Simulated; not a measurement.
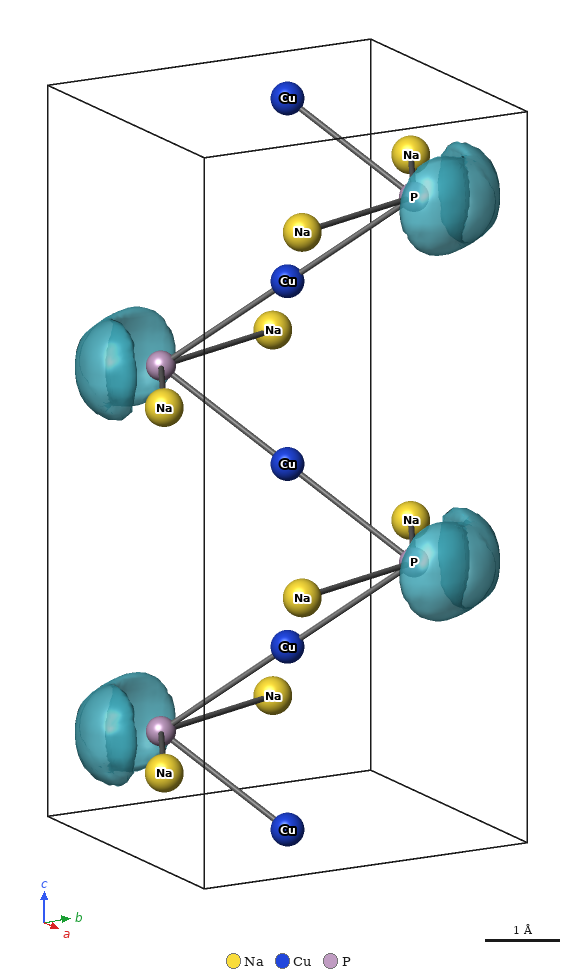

*Na₂CuP. Isosurface of the electron localisation function at 0.85 (cyan), seen slightly off an axis. Only the valence region is drawn (cores and ρ < 0.01 e/Å³ removed). Sticks mark near contacts.*

Space group Cmcm; computed without spin polarisation.

Level of theory: DFT LDA, scalar-relativistic, plane waves, PAW.

In a PAW calculation such maps are meaningful between the atoms, not at the nuclei.

Identify the bonds, lone pairs and shells in this picture.

The ELF exceeds this value in four regions wrapped around P (the valence shell of each), counted in one cell of 16 atoms. Regions shared between cells count once. Along the contacts the grid gives the following. Cu–P (2.19 Å): the ELF peaks at about 0.80 in the valence shell of P, 0.8 Å from its nucleus, and is about 0.50 at the midpoint. Na–P (2.88 Å): the ELF peaks at about 0.80 in the valence shell of P, 0.9 Å from its nucleus, and is about 0.50 at the midpoint.

Metal or insulator at this level of theory?

It is gapped, with a Kohn–Sham gap of 0.49 eV on the k-point mesh, an upper bound to the gap of this method.

Time and hardware: the LDA single point behind this (16 atoms in its input) took 39 s of wall time on 2 threads of Arm Neoverse V2, with a peak memory of 1.1 GiB. Command: `dft run input.yaml --threads 2 --pin off --max-ram 5120MiB --backend cpu --events-out ev --progress --plain --runs-dir out`. The host was shared with other jobs. The program was a development build.
